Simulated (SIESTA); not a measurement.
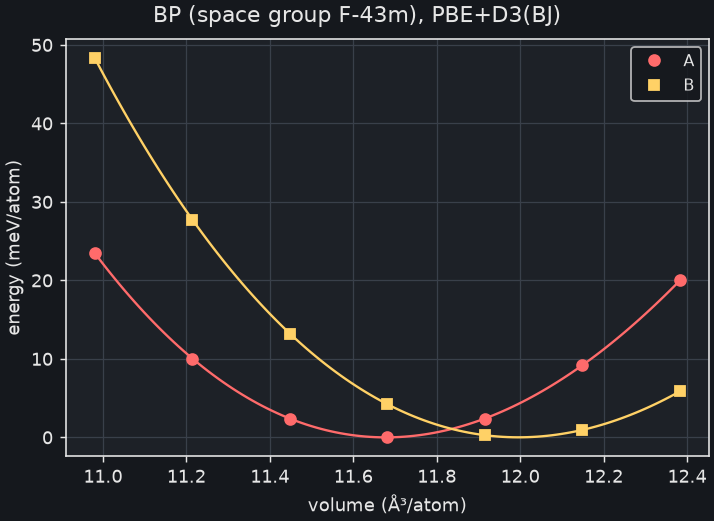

The picture above shows the energy against volume, with one curve for each functional, for BP (space group F-43m). The labels are replaced by letters. In alphabetical order the cases are: PBE; PBE + D3(BJ).

How it was computed, with SIESTA 5.4.2: DFT in numerical atomic orbitals with pseudopotentials, no spin polarisation; energies at scaled volumes of the given cell, shape and fractions fixed, counted from the fit's minimum, third-order Birch-Murnaghan fit. All runs: no spin polarisation.

k mesh 10×10×10; occupations Fermi–Dirac; smearing width 0.05 eV; potentials PseudoDojo 0.4 standard, converted to PSML, two zetas on semicore shells.

Question: Which letter stands for which functional?

Answer: A: PBE + D3(BJ); B: PBE.

Limits of the calculation: mulliken charges of long orbitals.

Time and hardware: 16 timed runs behind this (inputs of 2 atoms) took 23 s to 2.9 min of wall time each (median 26 s), on one thread of Intel Xeon 6975P-C (Granite Rapids). The hosts were shared with other jobs, which can slow a run.
